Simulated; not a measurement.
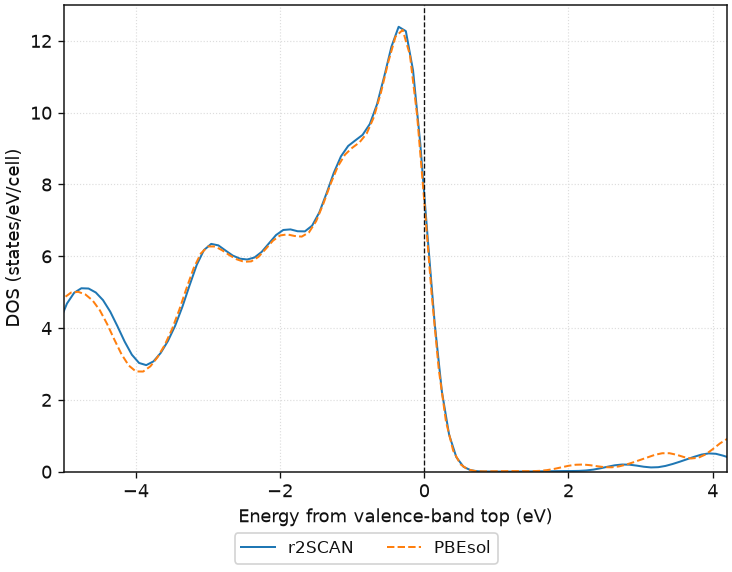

Total densities of states of corundum-type In$_{2}$O$_{3}$, space group R-3c, 10 atoms in the primitive cell (a = 5.487 Å, c = 14.510 Å (hexagonal axes)), by two methods on the same cell. The DOS curves are built from the levels of the k mesh with Gaussians 0.55 eV wide, which also blur the band edges; ripples of that width can come from the mesh. Each is counted from its own valence-band top.

### How do the methods compare?

r2SCAN gives a gap of 1.88 eV and PBEsol gives a gap of 1.20 eV.

Settings. r2SCAN: built-in PAW, no spin polarisation, no spin-orbit coupling, 6×6×6 k mesh, 500 eV cutoff, Fermi-Dirac smearing of 0.05 eV. PBEsol: built-in PAW, no spin polarisation, no spin-orbit coupling, 6×6×6 k mesh, 420 eV cutoff, Fermi-Dirac smearing of 0.05 eV.

Gaps are the smallest over all k points computed. The PAW data sets were made with another functional. LDA, GGA and most meta-GGA functionals understate gaps. The usual form of In2O3 is bixbyite.

Wall-clock times with 10 atoms in the input: r2SCAN band structure, 13 s on 4 threads of Intel Xeon Platinum 8375C (Ice Lake); PBEsol band structure, 13 s on 4 threads of Arm Neoverse V2. The times give a sense of scale, and aren't a controlled comparison. The hosts were shared, and the program was a development build.
